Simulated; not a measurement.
**A series of single points on Ag**

System: Ag (Im-3m, 2 atoms in the cell).
Method: DFT PBEsol, scalar-relativistic, plane waves, PAW, no spin polarisation.

The 6 runs differ only in the geometry, by an even scaling of the cell at fixed fractional positions. The structure derives from a Materials Project entry.

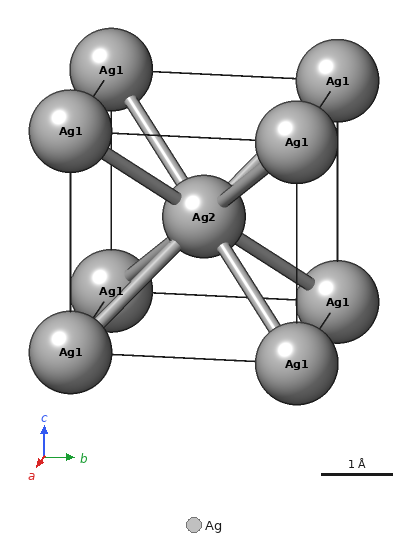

Figure 1. The structure of run 4 (ball-and-stick view of the cell of the calculation, seen slightly off an axis; atoms are numbered from 1 in the order of the input).

## Input of run 4
```yaml
crystal:
  lattice:
    - [3.2734913756, 0.0, 0.0]
    - [0.0, 3.2734913756, 0.0]
    - [0.0, 0.0, 3.2734913756]
  atoms:
    - { symbol: Ag, position: [0.0, 0.0, 0.0] }
    - { symbol: Ag, position: [0.5, 0.5, 0.5] }
basis:
  ecutwfc: 420
kpoints:
  mp_grid: { grid: [16, 16, 16] }
hamiltonian:
  xc: pbesol
scf:
  occupations: { method: gaussian, width: 0.1 }
output:
  forces: true
  stress: true
  eigenvalues: true
```

Command:
```bash
dft run input.yaml --threads 1 --pin off --max-ram 2560MiB --backend cpu --events-out ev --progress --plain --runs-dir out
```

Run 3 differs from it as follows:
```diff
-    - [3.2734913756, 0.0, 0.0]
-    - [0.0, 3.2734913756, 0.0]
-    - [0.0, 0.0, 3.2734913756]
+    - [3.2251146558, 0.0, 0.0]
+    - [0.0, 3.2251146558, 0.0]
+    - [0.0, 0.0, 3.2251146558]
```

## Results, with one run withheld

```csv
run,volume per atom (Å³),"free energy per atom, from the lowest run given (meV)",pressure (GPa)
1,14.609,125.17,23.62
2,15.308,44.80,13.67
3,16.773,?,?
4,17.539,0.00,−4.55
5,18.328,31.20,−7.94
6,19.141,78.23,−10.46
```

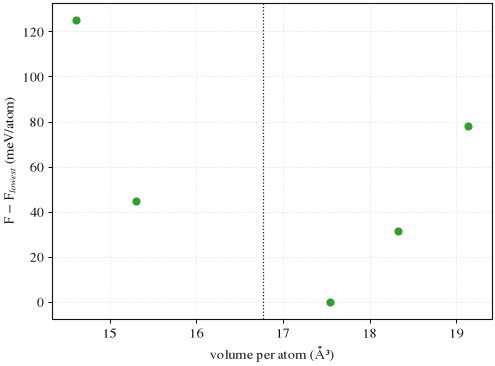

Figure 2. Free energy per atom of the runs given; the dotted line marks run 3.

What should run 3 give?

A cubic polynomial in V^(−2/3) (the Birch–Murnaghan form), fitted to the 5 runs given, misses them by at most 0.02 meV per atom. With x = V^(−2/3) − 0.15226 Å⁻², it reads F = −11.437 − 436.19 x + 5.7985e+05 x² + 3.3306e+06 x³ (meV per atom). At run 3 it gives −11.52 meV per atom, and the run itself gives −11.48. The slope of the fit gives a pressure −dF/dV of −0.02 GPa there, and the run prints −0.03 GPa. The fit has its minimum at 16.769 Å³ per atom, where V d²F/dV² gives 115 GPa: the bulk modulus at this level, since symmetry fixes the shape and the positions.

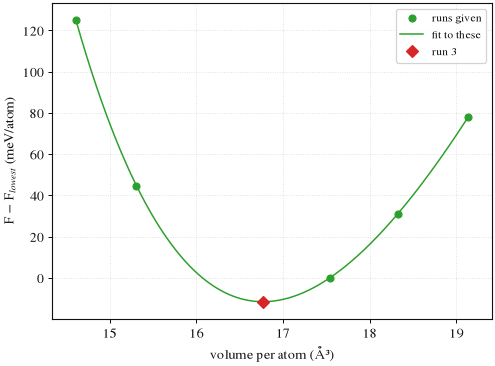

Figure 3. The fit and the withheld run.

## Output, shortened to warnings, some set-up lines, iterations and results (run 3)
```
Basis set: ecut = 420 eV, 691 PW (Γ), exchange–correlation on 48×48×48 points (8 copies of the dense FFT grid, shifted against one another)
Symmetry: 96 space group operations
k-points: 165 of 4096
Initial density: superposition of atomic densities (neutral atoms: chi_scale 0, normalization atom), corrected by the library's trained network
[...]
SCF iter   1: F=—  HF=-15044.433302 eV  |F-HF|=—  |Δ(HF+E_count)|=         —  Δρ=1.06e-2  dr2=3.44e-2  ethr=1.77e-3  ⟨swp⟩=4.6  Hψ=13771  notcnv=0
SCF iter   2: F=—  HF=-15044.424297 eV  |F-HF|=—  |Δ(HF+E_count)|=   9.01e-3  Δρ=2.74e-3  dr2=2.30e-3  ethr=9.06e-5  ⟨swp⟩=2.6  Hψ=7260  notcnv=0
SCF iter   3: F=—  HF=-15044.423655 eV  |F-HF|=—  |Δ(HF+E_count)|=   6.42e-4  Δρ=1.07e-3  dr2=1.93e-4  ethr=6.05e-6  ⟨swp⟩=2.3  Hψ=5078  notcnv=0  defer=1
SCF iter   4: F=—  HF=-15044.423628 eV  |F-HF|=—  |Δ(HF+E_count)|=   2.77e-5  Δρ=1.51e-4  dr2=3.42e-6  ethr=5.07e-7  ⟨swp⟩=3.0  Hψ=7304  notcnv=0  defer=1
SCF iter   5: F=—  HF=-15044.423620 eV  |F-HF|=—  |Δ(HF+E_count)|=   7.80e-6  Δρ=2.89e-5  dr2=2.68e-7  ethr=8.99e-9  ⟨swp⟩=3.0  Hψ=7920  notcnv=0  defer=1
SCF iter   6: F=-15044.423620 eV  HF=-15044.423620 eV  |F-HF|=8.88e-10  |Δ(HF+E_count)|=   1.82e-8  Δρ=3.64e-6  dr2=2.37e-9  ethr=2.63e-10  ⟨swp⟩=4.6  Hψ=12527  notcnv=0
SCF 1 converged in 6 iterations: F = -15044.423620 eV  dr2 = 2.37e-9
SCF converged after 6 iterations
Free energy (F): -15044.423620 eV
Harris-Foulkes:  -15044.423620 eV  (|F-HF|=8.88e-10)
Internal energy: -15044.420274 eV  (E = F + TS)
E sigma→0 (E₀):  -15044.421947 eV
Entropy (-TS):   -0.003346 eV (-1.673 meV/atom)
Fermi energy:    17.549402 eV
--- Per-component energies (eV) ---
  E_band       = -460.800646
  E_kinetic    = 1054.947370
  E_local      = -4335.815312  (includes V_loc(G=0)·N_el)
  E_nonlocal   = 164.956784
  E_hartree    = 1973.169591
  E_xc         = -367.591439
  E_vxc        = -469.040724  (∫ρ·V_xc dr)
  E_paw        = -7668.980486  (= ΣΔE_a)
  E_vpaw       = -822.188887  (= ΣTr[D̂ρ^β])
  E_aug_tail   = 0.000566  (compensation charges beyond the density's cutoff)
  E_ewald      = -5865.752826
  E_core_change = 0.645478  (= ΣΔE_core)
  E_smearing   = -0.003346  (= −TS)
  E_closure    = -0.000000  (closes the sum)
  Σ components = -15044.423620   (vs F -15044.423620, Δ=0.00e0)
--- Forces (eV/Å), atoms counted from 1 ---
  atom   1  Ag     0.00000000    -0.00000000    -0.00000000
  atom   2  Ag     0.00000000    -0.00000000     0.00000000
  max |Σ_I F_I| component: 1.02e-28 eV/Å
--- Stress (GPa, compression-positive) ---
       -0.025476       0.000000       0.000000
       -0.000000      -0.025476       0.000000
       -0.000000       0.000000      -0.025476
  P = ⅓ Tr σ = -0.0255 GPa (-0.255 kbar)
```

Cost: 6 timed runs behind this (PBEsol single point; inputs of 2 atoms) took 4.5 to 5.2 s of wall time each (median 4.8 s), on one thread of Arm Neoverse V2 or Intel Xeon Platinum 8259CL (Skylake/Cascade Lake). The hosts were shared, and the program was a development build.
